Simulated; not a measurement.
# Run report: C26N, nudged elastic band (part 3 of 3)

Continued. System: C26N (defect cell, 27 atoms in the cell). Method: DFT PBE, scalar-relativistic, plane waves, PAW, no spin polarisation; cutoff 420 eV, 4×4×3 k-mesh, Gaussian smearing of 0.1 eV. The structure derives from a Materials Project entry. It belongs to a series of runs on one base structure; here: climbing-image band for the jump of N by 1.63 A.

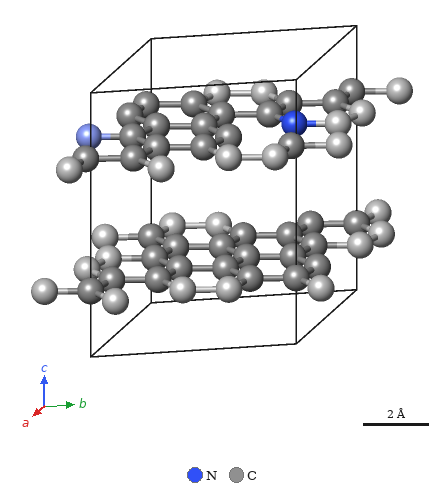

The starting structure (ball-and-stick view of the cell of the calculation, seen slightly off an axis; neighbours outside the cell are drawn fainter).

**The last band as extended XYZ (Å, eV, eV/Å)**
```
27
Lattice="4.9331 -4.2722 0.0000 -6.1663 -2.1361 0.0000 0.0000 0.0000 -8.4654" Properties=species:S:1:pos:R:3:forces:R:3 image=0 energy=-6902.20262
N    -2.5576   -4.2254   -6.3491    0.0005  -0.0001   0.0000
C    -3.6764   -2.1607   -6.3491   -0.0034   0.0010   0.0000
C    -0.0104   -4.4387   -6.3491   -0.0036   0.0064   0.0000
C    -1.2209   -2.1362   -6.3491    0.0001  -0.0054   0.0000
C     2.4975   -4.2415   -6.3491    0.0030  -0.0011   0.0000
C     1.1803   -2.1724   -6.3491    0.0046   0.0025   0.0000
C     0.1217    0.0929   -6.3491    0.0070   0.0032   0.0000
C    -2.4686   -4.2669   -2.1164   -0.0001   0.0003   0.0000
C    -3.7024   -2.1306   -2.1164    0.0000  -0.0001   0.0000
C    -0.0025   -4.2668   -2.1164    0.0000   0.0000   0.0000
C    -1.2355   -2.1308   -2.1164   -0.0001   0.0000   0.0000
C     2.4644   -4.2665   -2.1164    0.0001   0.0001   0.0000
C     1.2309   -2.1306   -2.1164    0.0003   0.0003   0.0000
C    -0.0023    0.0056   -2.1164    0.0003   0.0003   0.0000
C    -2.5013   -2.8776   -6.3491   -0.0031   0.0013   0.0000
C     1.2600   -4.9985   -6.3491   -0.0033  -0.0013   0.0000
C    -0.0613   -2.9535   -6.3491   -0.0016  -0.0006   0.0000
C    -1.1601   -0.6333   -6.3491   -0.0020   0.0004   0.0000
C     2.4576   -2.7874   -6.3491    0.0031  -0.0038   0.0000
C    -4.9285   -2.8576   -6.3491   -0.0017  -0.0032   0.0000
C    -1.2356   -3.5549   -2.1164   -0.0002   0.0000   0.0000
C    -2.4689   -1.4186   -2.1164   -0.0002  -0.0002   0.0000
C     1.2306   -3.5548   -2.1164    0.0001   0.0000   0.0000
C    -0.0024   -1.4184   -2.1164    0.0001   0.0000   0.0000
C     3.6975   -3.5545   -2.1164    0.0000   0.0002   0.0000
C    -3.7020   -3.5548   -2.1164    0.0000   0.0002   0.0000
C    -0.0027   -5.6907   -2.1164    0.0002  -0.0003   0.0000
27
Lattice="4.9331 -4.2722 0.0000 -6.1663 -2.1361 0.0000 0.0000 0.0000 -8.4654" Properties=species:S:1:pos:R:3:forces:R:3 image=1 energy=-6901.66976
N    -2.3950   -4.3128   -6.3491   -2.8237   1.6435   0.0000
C    -3.6565   -2.1823   -6.3491    0.1609   0.0728   0.0000
C     0.0472   -4.3144   -6.3491    0.4743  -0.8968   0.0000
C    -1.2056   -2.1534   -6.3491    0.0592  -0.1683   0.0000
C     2.4726   -4.2658   -6.3491    0.5793   0.0538   0.0000
C     1.2776   -2.1507   -6.3491   -0.2860  -0.2688   0.0000
C     0.0403   -0.0395   -6.3491    1.0151   0.0529   0.0000
C    -2.4825   -4.2586   -2.1164    0.0008  -0.0009   0.0000
C    -3.7161   -2.1223   -2.1164   -0.0011   0.0002   0.0000
C    -0.0163   -4.2586   -2.1164    0.0001  -0.0013   0.0000
C    -1.2494   -2.1226   -2.1164    0.0005   0.0000   0.0000
C     2.4506   -4.2583   -2.1164    0.0002  -0.0002   0.0000
C     1.2172   -2.1224   -2.1164   -0.0005  -0.0006   0.0000
C    -0.0161    0.0139   -2.1164    0.0015  -0.0003   0.0000
C    -2.4413   -2.9278   -6.3491   -0.5333  -0.1436   0.0000
C     1.2383   -5.0081   -6.3491    0.7303  -0.0213   0.0000
C     0.0152   -2.8894   -6.3491   -0.1521  -0.4474   0.0000
C    -1.2170   -0.7005   -6.3491    0.5595   0.1008   0.0000
C     2.5464   -2.8295   -6.3491   -0.1839   0.4530   0.0000
C    -4.9238   -2.8499   -6.3491    0.4013  -0.4298   0.0000
C    -1.2494   -3.5467   -2.1164    0.0008  -0.0002   0.0000
C    -2.4827   -1.4103   -2.1164   -0.0006   0.0006   0.0000
C     1.2170   -3.5465   -2.1164   -0.0010  -0.0002   0.0000
C    -0.0161   -1.4101   -2.1164    0.0000   0.0015   0.0000
C     3.6838   -3.5462   -2.1164    0.0003  -0.0002   0.0000
C    -3.7157   -3.5465   -2.1164   -0.0009   0.0004   0.0000
C    -0.0163   -5.6824   -2.1164   -0.0010   0.0004   0.0000
27
Lattice="4.9331 -4.2722 0.0000 -6.1663 -2.1361 0.0000 0.0000 0.0000 -8.4654" Properties=species:S:1:pos:R:3:forces:R:3 image=2 energy=-6899.39993
N    -2.1316   -4.4663   -6.3491   -5.5263   3.2508   0.0000
C    -3.6640   -2.1928   -6.3491    0.2647  -0.1091   0.0000
C     0.0129   -4.2380   -6.3491    1.6228  -0.3975   0.0000
C    -1.2046   -2.1428   -6.3491   -0.0161  -0.1391   0.0000
C     2.4286   -4.2752   -6.3491    0.3560   0.0832   0.0000
C     1.3115   -2.1311   -6.3491    0.0837  -0.2079   0.0000
C    -0.0452   -0.0482   -6.3491    1.0689  -1.2158   0.0000
C    -2.4749   -4.2629   -2.1164    0.0005  -0.0004   0.0000
C    -3.7084   -2.1267   -2.1164   -0.0002   0.0007   0.0000
C    -0.0087   -4.2629   -2.1164    0.0010  -0.0017   0.0000
C    -1.2418   -2.1270   -2.1164    0.0003   0.0007   0.0000
C     2.4581   -4.2627   -2.1164   -0.0001  -0.0011   0.0000
C     1.2248   -2.1267   -2.1164   -0.0007  -0.0006   0.0000
C    -0.0086    0.0095   -2.1164    0.0019  -0.0006   0.0000
C    -2.3852   -2.9192   -6.3491   -0.0812  -1.1200   0.0000
C     1.1793   -5.0109   -6.3491    0.6627  -0.1912   0.0000
C     0.0370   -2.8536   -6.3491   -0.0980  -0.2196   0.0000
C    -1.2599   -0.7134   -6.3491    0.3105   0.0095   0.0000
C     2.5699   -2.8742   -6.3491    1.0038   0.5934   0.0000
C    -4.9514   -2.8155   -6.3491    0.3487  -0.3376   0.0000
C    -1.2418   -3.5511   -2.1164    0.0008   0.0006   0.0000
C    -2.4750   -1.4148   -2.1164   -0.0009   0.0006   0.0000
C     1.2247   -3.5509   -2.1164   -0.0008  -0.0004   0.0000
C    -0.0085   -1.4147   -2.1164   -0.0006   0.0015   0.0000
C     3.6914   -3.5506   -2.1164    0.0000  -0.0007   0.0000
C    -3.7080   -3.5510   -2.1164   -0.0010   0.0017   0.0000
C    -0.0086   -5.6869   -2.1164   -0.0004   0.0007   0.0000
27
Lattice="4.9331 -4.2722 0.0000 -6.1663 -2.1361 0.0000 0.0000 0.0000 -8.4654" Properties=species:S:1:pos:R:3:forces:R:3 image=3 energy=-6898.16292
N    -1.8492   -4.6340   -6.3491   -0.0033  -0.0070   0.0000
C    -3.6705   -2.1914   -6.3491   -0.0142   0.0161   0.0000
C    -0.0594   -4.2230   -6.3491   -0.0048  -0.0103   0.0000
C    -1.1972   -2.1405   -6.3491   -0.0127  -0.0051   0.0000
C     2.4182   -4.2835   -6.3491   -0.0099   0.0062   0.0000
C     1.3144   -2.1254   -6.3491   -0.0116   0.0023   0.0000
C    -0.0920    0.0096   -6.3491   -0.0196   0.0246   0.0000
C    -2.4673   -4.2673   -2.1164   -0.0001   0.0002   0.0000
C    -3.7008   -2.1311   -2.1164    0.0000   0.0000   0.0000
C    -0.0011   -4.2672   -2.1164   -0.0001   0.0000   0.0000
C    -1.2342   -2.1314   -2.1164    0.0000   0.0001   0.0000
C     2.4658   -4.2670   -2.1164   -0.0002  -0.0001   0.0000
C     1.2325   -2.1311   -2.1164   -0.0001   0.0002   0.0000
C    -0.0011    0.0052   -2.1164    0.0000  -0.0001   0.0000
C    -2.3728   -2.8682   -6.3491    0.0170  -0.0150   0.0000
C     1.1542   -5.0053   -6.3491    0.0102  -0.0012   0.0000
C     0.0504   -2.8473   -6.3491    0.0089  -0.0075   0.0000
C    -1.2675   -0.7183   -6.3491    0.0124   0.0034   0.0000
C     2.5283   -2.9077   -6.3491    0.0126   0.0090   0.0000
C    -4.9604   -2.8032   -6.3491    0.0154  -0.0173   0.0000
C    -1.2343   -3.5555   -2.1164    0.0001   0.0001   0.0000
C    -2.4674   -1.4192   -2.1164   -0.0002   0.0001   0.0000
C     1.2323   -3.5553   -2.1164    0.0000   0.0000   0.0000
C    -0.0009   -1.4191   -2.1164   -0.0001   0.0003   0.0000
C     3.6990   -3.5550   -2.1164    0.0001   0.0000   0.0000
C    -3.7004   -3.5554   -2.1164    0.0001   0.0004   0.0000
C    -0.0010   -5.6913   -2.1164    0.0001   0.0000   0.0000
27
Lattice="4.9331 -4.2722 0.0000 -6.1663 -2.1361 0.0000 0.0000 0.0000 -8.4654" Properties=species:S:1:pos:R:3:forces:R:3 image=4 energy=-6899.39194
N    -1.5677   -4.8007   -6.3491    5.5035  -3.2337   0.0000
C    -3.6795   -2.1794   -6.3491   -0.3472   0.3326   0.0000
C    -0.1013   -4.2565   -6.3491   -1.0032  -0.5886   0.0000
C    -1.2045   -2.1453   -6.3491   -0.3061  -0.0079   0.0000
C     2.4314   -4.2773   -6.3491    0.0943   0.2171   0.0000
C     1.2895   -2.1198   -6.3491   -0.6585   0.1934   0.0000
C    -0.0798    0.0604   -6.3491    0.0774   1.1161   0.0000
C    -2.4598   -4.2717   -2.1164   -0.0008   0.0002   0.0000
C    -3.6931   -2.1356   -2.1164    0.0011  -0.0019   0.0000
C     0.0065   -4.2716   -2.1164    0.0010   0.0000   0.0000
C    -1.2266   -2.1358   -2.1164    0.0003   0.0002   0.0000
C     2.4734   -4.2715   -2.1164    0.0000  -0.0012   0.0000
C     1.2401   -2.1355   -2.1164    0.0011   0.0003   0.0000
C     0.0065    0.0007   -2.1164    0.0003  -0.0016   0.0000
C    -2.4191   -2.8104   -6.3491   -1.0560   1.2183   0.0000
C     1.1570   -4.9997   -6.3491   -0.0878   0.2067   0.0000
C     0.0401   -2.8556   -6.3491   -0.3550  -0.0868   0.0000
C    -1.2601   -0.7160   -6.3491    0.0184   0.1383   0.0000
C     2.4561   -2.8931   -6.3491   -1.6167   0.3852   0.0000
C    -4.9669   -2.8018   -6.3491   -0.2620   0.1081   0.0000
C    -1.2267   -3.5598   -2.1164   -0.0013   0.0015   0.0000
C    -2.4598   -1.4236   -2.1164   -0.0005   0.0003   0.0000
C     1.2400   -3.5596   -2.1164    0.0004   0.0016   0.0000
C     0.0067   -1.4235   -2.1164   -0.0003  -0.0001   0.0000
C     3.7066   -3.5594   -2.1164   -0.0011   0.0004   0.0000
C    -3.6928   -3.5598   -2.1164   -0.0015   0.0012   0.0000
C     0.0066   -5.6957   -2.1164    0.0004  -0.0002   0.0000
27
Lattice="4.9331 -4.2722 0.0000 -6.1663 -2.1361 0.0000 0.0000 0.0000 -8.4654" Properties=species:S:1:pos:R:3:forces:R:3 image=5 energy=-6901.65523
N    -1.3047   -4.9534   -6.3491    2.8526  -1.6590   0.0000
C    -3.7068   -2.1452   -6.3491   -0.4010   0.4295   0.0000
C    -0.0787   -4.3009   -6.3491    0.1874  -0.4549   0.0000
C    -1.2467   -2.1580   -6.3491   -0.5589  -0.1020   0.0000
C     2.4530   -4.2422   -6.3491    0.1506   0.4506   0.0000
C     1.2310   -2.1227   -6.3491   -0.7361   0.0237   0.0000
C    -0.0240    0.0694   -6.3491    0.5439   0.1443   0.0000
C    -2.4522   -4.2760   -2.1164   -0.0006   0.0004   0.0000
C    -3.6854   -2.1401   -2.1164    0.0008  -0.0014   0.0000
C     0.0142   -4.2759   -2.1164    0.0004   0.0003   0.0000
C    -1.2190   -2.1402   -2.1164   -0.0002  -0.0004   0.0000
C     2.4810   -4.2759   -2.1164   -0.0001  -0.0008   0.0000
C     1.2478   -2.1399   -2.1164    0.0011   0.0002   0.0000
C     0.0141   -0.0037   -2.1164   -0.0002  -0.0006   0.0000
C    -2.5038   -2.8185   -6.3491   -1.0242  -0.0393   0.0000
C     1.1902   -4.9805   -6.3491    0.2812   0.2703   0.0000
C    -0.0035   -2.8650   -6.3491   -0.5828  -0.0604   0.0000
C    -1.2590   -0.7056   -6.3491   -0.0570   0.1721   0.0000
C     2.4216   -2.8176   -6.3491   -0.4887   0.8986   0.0000
C    -4.9743   -2.8124   -6.3491   -0.1666  -0.0734   0.0000
C    -1.2192   -3.5641   -2.1164   -0.0013   0.0006   0.0000
C    -2.4522   -1.4279   -2.1164   -0.0001   0.0000   0.0000
C     1.2476   -3.5639   -2.1164    0.0004   0.0007   0.0000
C     0.0143   -1.4280   -2.1164   -0.0001  -0.0005   0.0000
C     3.7141   -3.5637   -2.1164   -0.0009   0.0007   0.0000
C    -3.6853   -3.5641   -2.1164   -0.0004   0.0006   0.0000
C     0.0143   -5.7001   -2.1164    0.0006   0.0001   0.0000
27
Lattice="4.9331 -4.2722 0.0000 -6.1663 -2.1361 0.0000 0.0000 0.0000 -8.4654" Properties=species:S:1:pos:R:3:forces:R:3 image=6 energy=-6902.19877
N    -1.1416   -5.0384   -6.3491    0.0023   0.0044   0.0000
C    -3.7037   -2.1340   -6.3491    0.0023   0.0027   0.0000
C     0.0095   -4.3403   -6.3491   -0.0035  -0.0001   0.0000
C    -1.3059   -2.2223   -6.3491    0.0016  -0.0015   0.0000
C     2.5285   -4.1741   -6.3491   -0.0008   0.0013   0.0000
C     1.2072   -2.1292   -6.3491   -0.0006  -0.0002   0.0000
C     0.0354    0.0221   -6.3491    0.0020  -0.0038   0.0000
C    -2.4647   -4.2707   -2.1164    0.0000   0.0001   0.0000
C    -3.6979   -2.1348   -2.1164   -0.0002   0.0001   0.0000
C     0.0017   -4.2706   -2.1164   -0.0001  -0.0002   0.0000
C    -1.2315   -2.1349   -2.1164    0.0000   0.0003   0.0000
C     2.4685   -4.2707   -2.1164    0.0002   0.0001   0.0000
C     1.2354   -2.1346   -2.1164    0.0001   0.0004   0.0000
C     0.0016    0.0016   -2.1164    0.0003   0.0000   0.0000
C    -2.5877   -2.9486   -6.3491   -0.0059  -0.0022   0.0000
C     1.2868   -4.9554   -6.3491   -0.0019   0.0002   0.0000
C    -0.0304   -2.8861   -6.3491   -0.0002   0.0005   0.0000
C    -1.2450   -0.7193   -6.3491    0.0002   0.0042   0.0000
C     2.4778   -2.6889   -6.3491    0.0034  -0.0057   0.0000
C    -4.9558   -2.8309   -6.3491    0.0009  -0.0010   0.0000
C    -1.2318   -3.5588   -2.1164    0.0002  -0.0003   0.0000
C    -2.4647   -1.4226   -2.1164   -0.0001   0.0000   0.0000
C     1.2351   -3.5587   -2.1164    0.0000   0.0000   0.0000
C     0.0017   -1.4227   -2.1164    0.0001   0.0003   0.0000
C     3.7015   -3.5584   -2.1164    0.0000   0.0000   0.0000
C    -3.6978   -3.5588   -2.1164   -0.0002   0.0001   0.0000
C     0.0017   -5.6948   -2.1164    0.0000   0.0000   0.0000
```

**Key numbers**

- outcome: converged
- highest image above the start: 4.040 eV
- highest image above the end: 4.036 eV
- electrons treated: 109
- wall time: 19 min (CPU time 49 min)
- peak memory: 3 GiB

**Notes**

The cell holds an odd number of electrons but the run has no spin polarisation. The order of the saddle point was not checked.

Hardware used: 4 threads of Arm Neoverse V1. The host was shared, and the program was a development build.
